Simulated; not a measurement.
# CrTe2 (P-3m1): single point with PBE

Aim: the single point of CrTe2 with PBE.

All numbers are computed with an electronic-structure code; they aren't measurements. Logs are shortened: lines on timing, memory, paths and dates and some standing lists are left out, and cuts for length are marked.

## Step 1: Starting point

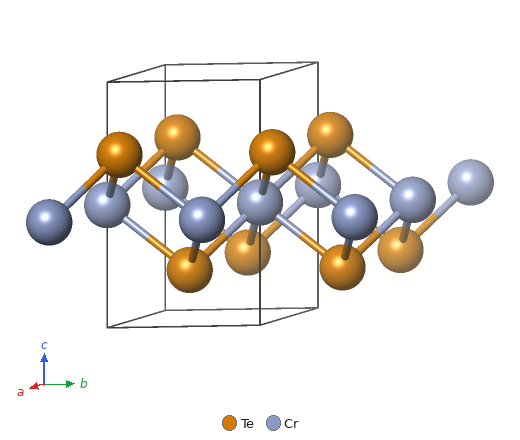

The structure, seen slightly off an axis (tellurium orange, chromium light blue).

The cell is a database's computed one.

## Step 2: Single point, PBE, collinear spin, ferromagnetic start

input.yaml reads:

```yaml
crystal:
  lattice:
    - [3.8632595901, 0.0, 0.0]
    - [-1.9316297951, 3.3456809465, 0.0]
    - [0.0, 0.0, 6.1995532122]
  atoms:
    - { symbol: Te, position: [0.6666666667, 0.3333333333, 0.74787547] }
    - { symbol: Te, position: [0.3333333333, 0.6666666667, 0.25212453] }
    - { symbol: Cr, position: [0.0, 0.0, 0.5], spin: 4.5 }
hamiltonian:
  xc: pbe
  pseudopotentials: { kind: paw }
magnetization:
  spin_polarized: true
kpoints:
  mp_grid: { grid: [8, 8, 5] }
scf:
  occupations: { method: fermi_dirac, width: 0.05 }
output:
  forces: true
  stress: true
  eigenvalues: true
```

Potentials or basis: built-in PAW.

Run with:

```sh
$ dft run input.yaml --threads 2 --pin off --max-ram 5120MiB --backend cpu --events-out ev --progress --plain --runs-dir out
```

What it wrote:

```text
Warning: RAYON_NUM_THREADS=2 ignored (pool sized by the plan → 2); use --threads N
Engine: dft, aarch64-unknown-linux-gnu
Pseudopotentials: kind: paw
Pseudopotential: Te, paw, valence charge 16, recommended cutoff 420 eV (normal), Te.paw
Pseudopotential: Cr, paw, valence charge 14, recommended cutoff 420 eV (normal), Cr.paw
Functional definition: PBE
  parameter kappa = 0.804
  parameter beta = 0.06672455060314922
  exchange = pbe_x(kappa = kappa, mu = beta*pi^2/3)
  correlation = pbe_c(beta = beta)
Crystal: 3 atoms, lattice volume = 80.131 Å³
Basis set: ecut = 420 eV, 1557 PW (Γ), exchange–correlation on 54×54×90 points (8 copies of the dense FFT grid, shifted against one another)
Bands: 31, of which v1, the nominal top of the filled ones, is band 23 counted from 1 (22 counted from 0)
Symmetry: 12 space group operations
Space group: P-3m1 (ITA 164), of the structure as read, at distance tolerance 4.3e-5 Å
Magnetic group: BNS 164.85 (UNI 1315), of the structure as read, at distance tolerance 4.3e-5 Å
k-points: 40 of 320
Non-local potential: Te, projectors of the file, l = 0: 2, l = 1: 2, l = 2: 2, l = 3: 2
Non-local potential: Cr, projectors of the file, l = 0: 3, l = 1: 2, l = 2: 3, l = 3: 1
PAW form: soft (Blöchl's): semilocal exchange-correlation on the pseudo side does not see the compensation charge
PAW one-centre angular grid: Te, 590 points (default); XC on 64 Gauss nodes
PAW one-centre angular grid: Cr, 590 points (default); XC on 64 Gauss nodes
Initial density: superposition of atomic densities (chi_scale 0.1, normalization cell)
Starting moments: Σ|m| = 4.5 μB on 1 of 3 sites
Initial wavefunctions: pseudopotential atomic-orbital guess
Functional: x = pbe(κ = 0.804, μ = 0.2195149727645171), c = pbe(β = 0.06672455060314922)
SCF iter   1: F=—  HF=-17339.166683 eV  |F-HF|=—  |Δ(HF+E_count)|=         —  Δρ=8.26e-2 (↑8.26e-2 ↓2.60e-2)  dr2=3.95e0  dr2_m=1.93e0  M=2.382 μB ∫|m|=3.093 μB  β_m=0.30  ethr=3.10e-3  ⟨swp⟩=6.8  Hψ=10864  notcnv=0
Mixer restart at iter 1: flushing history
preconditioner: auto → Kerker (q_TF=auto, 2.487 Å⁻¹)  [metal: Δε(μ)=0.013 eV  Ē_g=8.559 eV  σ=0.050 eV  W_gap=0.06  n_scr=22 (ndim 8)  ℏωp=17.6 eV  f_vac=0.011  D(μ)=2.44/eV (n_scr^D=22)]
[... 10 lines left out ...]
SCF iter  10: F=—  HF=-17338.226882 eV  |F-HF|=—  |Δ(HF+E_count)|=   1.56e-5  Δρ=3.33e-5 (↑3.33e-5 ↓2.24e-5)  dr2=5.59e-6  dr2_m=5.25e-8  M=2.521 μB ∫|m|=3.446 μB  β_m=0.91  ethr=1.34e-7  ⟨swp⟩=2.0  Hψ=3058  notcnv=0  defer=194
SCF iter  11: F=—  HF=-17338.226884 eV  |F-HF|=—  |Δ(HF+E_count)|=   1.48e-6  Δρ=1.50e-5 (↑1.50e-5 ↓8.86e-6)  dr2=7.27e-7  dr2_m=1.96e-8  M=2.521 μB ∫|m|=3.446 μB  β_m=0.96  ethr=1.22e-8  ⟨swp⟩=3.0  Hψ=4146  notcnv=0  defer=194
SCF iter  12: F=—  HF=-17338.226884 eV  |F-HF|=—  |Δ(HF+E_count)|=   4.57e-7  Δρ=6.79e-6 (↑6.79e-6 ↓3.16e-6)  dr2=1.36e-7  dr2_m=3.49e-9  M=2.521 μB ∫|m|=3.446 μB  β_m=0.98  ethr=1.58e-9  ⟨swp⟩=2.0  Hψ=3141  notcnv=0  defer=194
SCF iter  13: F=—  HF=-17338.226884 eV  |F-HF|=—  |Δ(HF+E_count)|=   3.17e-8  Δρ=3.12e-6 (↑3.12e-6 ↓1.29e-6)  dr2=2.06e-8  dr2_m=7.32e-10  M=2.521 μB ∫|m|=3.446 μB  β_m=0.98  ethr=2.96e-10  ⟨swp⟩=2.0  Hψ=2917  notcnv=0  defer=194
SCF iter  14: F=-17338.226884 eV  HF=-17338.226884 eV  |F-HF|=2.98e-8  |Δ(HF+E_count)|=   3.36e-9  Δρ=3.57e-6 (↑3.57e-6 ↓1.49e-6)  dr2=3.12e-8  dr2_m=8.72e-10  M=2.521 μB ∫|m|=3.446 μB  ethr=4.48e-11  ⟨swp⟩=8.2  Hψ=10386  notcnv=0
SCF 1 converged in 14 iterations: F = -17338.226884 eV  dr2 = 3.12e-8
SCF converged after 14 iterations
Magnetization: 2.5211 μB (24.2606 up, 21.7394 down)
Absolute magnetization: 3.4499 μB (∫|ρ↑−ρ↓|, with the PAW one-centre terms)
Spin contamination: 0.2549 ħ² per cell (⟨S²⟩ above its minimum at these occupations)
Per-site moments (μB) at R_I (Å): [(-0.14064124642711784, 1.1172906906691162), (-0.14064124642711762, 1.1172906906691162), (2.7366464100375243, 1.1172906906691162)]
Free energy (F): -17338.226884 eV
Harris-Foulkes:  -17338.226884 eV  (|F-HF|=2.98e-8)
Internal energy: -17338.212966 eV  (E = F + TS)
E sigma→0 (E₀):  -17338.219925 eV
Entropy (-TS):   -0.013918 eV (-4.639 meV/atom)
Fermi energy:    9.719249 eV
--- Per-component energies (eV) ---
  E_band       = -750.304467
  E_kinetic    = 702.247989
  E_local      = -4507.925464  (includes V_loc(G=0)·N_el)
  E_nonlocal   = -537.553210
  E_hartree    = 2490.752554
  E_xc         = -386.646845
  E_vxc        = -384.253300  (∫ρ·V_xc dr)
  E_paw        = -10523.176859  (= ΣΔE_a)
  E_vpaw       = -1004.316969  (= ΣTr[D̂ρ^β])
  E_aug_tail   = -0.000036  (compensation charges beyond the density's cutoff)
  E_ewald      = -4575.911095
  E_smearing   = -0.013918  (= −TS)
  E_closure    = 0.000000  (closes the sum)
  Σ components = -17338.226884   (vs F -17338.226884, Δ=0.00e0)
--- Forces (eV/Å), atoms counted from 1 ---
  atom   1  Te     0.00000000    -0.00000000    -0.04352029
  atom   2  Te    -0.00000000     0.00000000     0.04352029
  atom   3  Cr     0.00000000     0.00000000     0.00000000
  max |Σ_I F_I| component: 1.16e-18 eV/Å
--- Stress (GPa, compression-positive) ---
       -0.689638       0.000000       0.000000
        0.000000      -0.689638       0.000000
        0.000000      -0.000000      -0.339020
  P = ⅓ Tr σ = -0.5728 GPa (-5.728 kbar)
--- Band table (eV; the first three rows and the last of 80) ---
  k-point 0 ↑: bands = ["-62.6833", "-34.0504", "-34.0504", "-34.0491", "-26.6899", "-26.6899", "-26.6860", "-26.6860", "-26.6777", "-26.6777", "-26.6723", "-26.6723", "-26.6722", "-26.6700", "-2.5113", "-0.6737", "4.7497", "7.3147", "7.3147", "8.5781", "8.5781", "8.8209", "10.7598", "10.7598", "11.0887", "12.2099", "12.2099", "14.5834", "15.6926", "16.9808", "16.9808"]
  k-point 1 ↑: bands = ["-62.6833", "-34.0504", "-34.0504", "-34.0491", "-26.6894", "-26.6894", "-26.6863", "-26.6863", "-26.6776", "-26.6776", "-26.6726", "-26.6726", "-26.6720", "-26.6702", "-2.4084", "-0.8974", "5.1960", "7.3295", "7.3295", "8.5753", "8.5753", "8.7323", "10.3937", "10.6550", "10.6550", "12.3497", "12.3497", "14.6974", "16.2340", "16.8517", "16.8517"]
  k-point 2 ↑: bands = ["-62.6833", "-34.0504", "-34.0504", "-34.0491", "-26.6884", "-26.6884", "-26.6871", "-26.6871", "-26.6773", "-26.6773", "-26.6730", "-26.6730", "-26.6716", "-26.6707", "-2.1602", "-1.3195", "6.1976", "7.3543", "7.3543", "8.1912", "8.5709", "8.5709", "9.5537", "10.5095", "10.5095", "12.5583", "12.5583", "14.9450", "16.5437", "16.6489", "16.6489"]
  k-point 39 ↓: bands = ["-59.8514", "-31.2849", "-31.2560", "-31.2542", "-26.7215", "-26.7200", "-26.7181", "-26.7171", "-26.7100", "-26.7081", "-26.7081", "-26.7060", "-26.6971", "-26.6968", "-0.6638", "-0.6046", "5.4997", "5.8146", "6.4966", "7.1587", "8.5107", "8.6846", "11.4149", "11.7725", "11.8383", "12.5520", "13.0506", "15.6403", "16.2892", "16.6869", "17.8103"]
```

It took 6.4 s on 2 threads of Arm Neoverse V2, shared host; peak memory 0.46 GiB.

What came out:

| Quantity | Value |
| --- | --- |
| Free energy | -17338.2269 eV |
| Pressure | -0.6 GPa |
| Largest force | 0.044 eV/Å |
| Band gap on the k mesh | none (metal or under the smearing width) |
| Net moment | 2.52 μB per cell |
| Absolute moment | 3.45 μB per cell |
| Site moments | Te -0.14; Cr +2.74 μB |

Forces in eV/Å, atoms in the order of the input:
```
Te   0.000  0.000 -0.044
Te   0.000  0.000  0.044
Cr   0.000  0.000  0.000
```

Levels at points of the mesh, in eV from the Fermi level:
Spin up:
```
            k point  band 22  band 23  band 24  band 25  band 26  band 27
 (0.00, 0.00, 0.00)    -0.90     1.04     1.04     1.37     2.49     2.49
(0.00, -0.50, 0.00)    -1.33    -0.93    -0.81    -0.63     1.46     2.67
```
Spin down:
| k point | band 19 | band 20 | band 21 | band 22 | band 23 | band 24 | band 25 | band 26 |
| --- | --- | --- | --- | --- | --- | --- | --- | --- |
| (0.00, 0.00, 0.00) | -1.54 | 0.90 | 0.90 | 1.22 | 1.37 | 1.37 | 1.68 | 3.38 |
| (0.00, -0.50, 0.00) | -2.45 | -1.82 | -1.38 | -1.38 | 1.10 | 2.02 | 2.12 | 2.81 |

Caveat: this functional lacks dispersion, which binds the layers, so pressure and spacing across them come out too large; only a ferromagnetic start was run, and an antiferromagnetic order may lie lower in energy. Spin-orbit coupling is left out, which matters for the levels of Te.
